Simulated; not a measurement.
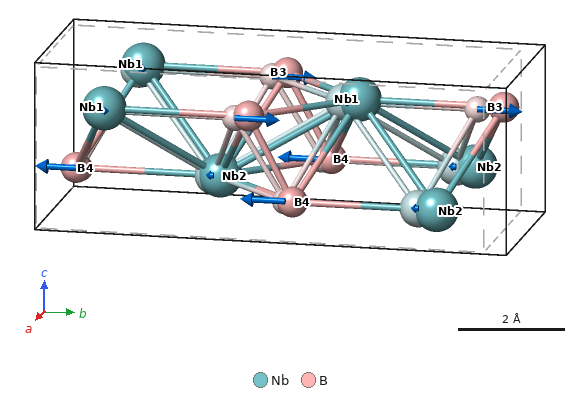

A symmetric starting cell of NbB, drawn pale, and a changed version of it, drawn solid. The blue arrows show how the atoms are displaced (without the part that the change of the cell carries along), magnified 10 times. Besides, the cell is strained by +5.3 % along b, +4.1 % along a, +3.6 % along c (volume +13.6 %). A ball-and-stick model of the conventional cell (2 times the calculation's cell), seen slightly off an axis. Lengths and directions refer to the drawn axes.

All numbers below come from DFT PBEsol, scalar-relativistic, plane waves, PAW. (plane-wave cutoff 420 eV; k-point mesh 14 × 14 × 14; occupations gaussian; smearing width 0.1 eV; no spin polarisation)

> Describe the displacements and the computed response.

Atoms are displaced by up to 0.09 Å (root mean square over those that move 0.06 Å) relative to the cell: B4 0.09 Å along −b, Nb1 0.02 Å along +b. No relaxation follows. The starting cell wasn't computed here and needn't be at equilibrium, so the pressure needn't be due to the change alone. The pressure is −28.3 GPa (not all of it need come from the change, since the unchanged cell can be under pressure at this level too). The principal stresses (compression positive) are −27.5 GPa along b, −28.6 GPa along a, −28.9 GPa along c. The largest forces, 0.78 eV/Å, act on Nb1, Nb2, B3 and B4; on B3 it points along −b. The forces mostly point back along the displacements (cosine −0.82). Near-neighbour distances before and after: B–Nb 2.600 → 2.812 Å, Nb–Nb 2.999 → 3.171 Å, B–Nb 2.416 → 2.475 to 2.550 Å, Nb–Nb 2.919 → 3.029 Å. The space group stays Cmcm (No. 63).

The PBEsol single point behind this (4 atoms in its input) needed 25 s on one thread (processor not recorded). Launch command: `dft run input.yaml --threads 1 --pin off --max-ram 1331MiB --backend cpu --events-out ev --progress --plain --runs-dir out`. The program was a development build.
